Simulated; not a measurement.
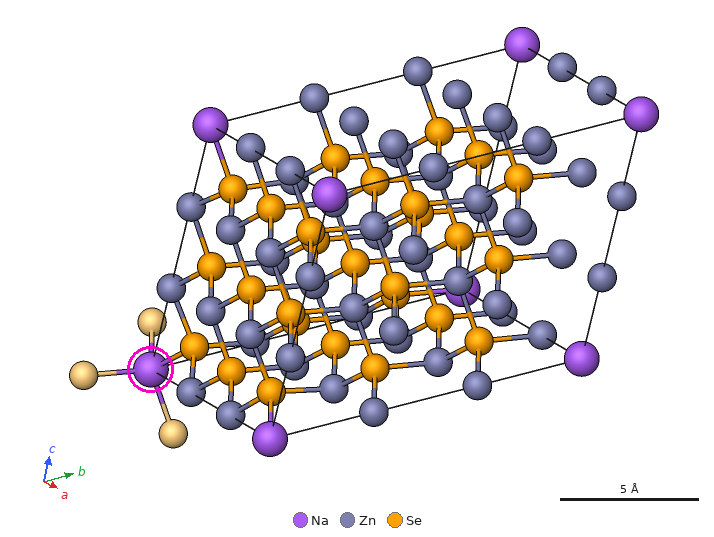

The image is a ball-and-stick drawing of a crystal, viewed slightly off an axis. The parallelepiped is the simulation cell. The neighbours of the ringed atom that lie outside the box are added in fainter colours.

The composition is NaZn₂₆Se₂₇.

> What are the neighbours of Zn?

Each Zn has four Se in a tetrahedral arrangement at about 2.4 to 2.5 Å.

> What sits at the ringed site, and what is around it?

It is the only sodium atom in the cell, bonded to four Se in a tetrahedral arrangement at about 2.6 Å.

> In how many dimensions do the bonds extend?

The bonds build a three-dimensional framework.

Source of the structure: a structure as deposited in the Crystallography Open Database, repeated into a supercell with a point defect put in. The atoms were relaxed in a fixed cell with the program, DFT, PBE, plane-wave PAW, scalar-relativistic, frozen cores.

Cost: the run behind this (54 atoms in its input) took 96 s of wall time on 4 threads of AMD EPYC 9R45 (Zen 5), with a peak memory of 5.5 GiB. The host was shared, so the time is rough. The program was a development build.
